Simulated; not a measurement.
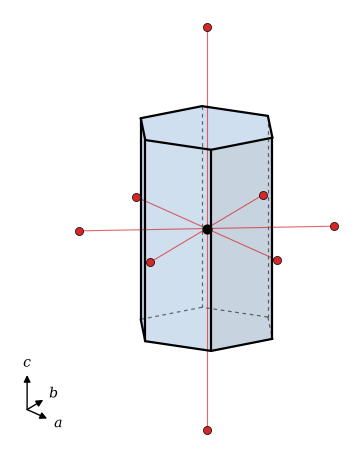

The Wigner–Seitz cell of the crystal's lattice, with lines to the lattice points that define its faces. Crystal: BN, the geometry relaxed at fixed volume with the program, DFT PBE, scalar-relativistic, plane waves, PAW. Geometry calculated from the standardised cell; symmetry tolerance 0.002 Å.

a = 2.580 Å, b = 2.580 Å, c = 4.266 Å, α = 90.00°, β = 90.00°, γ = 120.00°; space group No. 186, P6_3mc.

**What is the cell's combinatorial type?**

A hexagonal prism: 8 faces (6 with 4 edges, 2 with 6 edges), 18 edges, 12 vertices. Its volume is that of the primitive cell, 24.6 Å³.

**Which lattice vectors do the faces bisect?**

| example | length (Å) | faces | edges of each | area (Å²) |
| --- | --- | --- | --- | --- |
| a + b | 2.58 | 6 | 4 | 6.4 |
| c | 4.27 | 2 | 6 | 5.8 |

The PBE fixed-volume relaxation behind this (4 atoms in its input) took 7.7 s of wall time on one thread of Arm Neoverse V2. The host was shared, so the time is rough. The program was a development build.
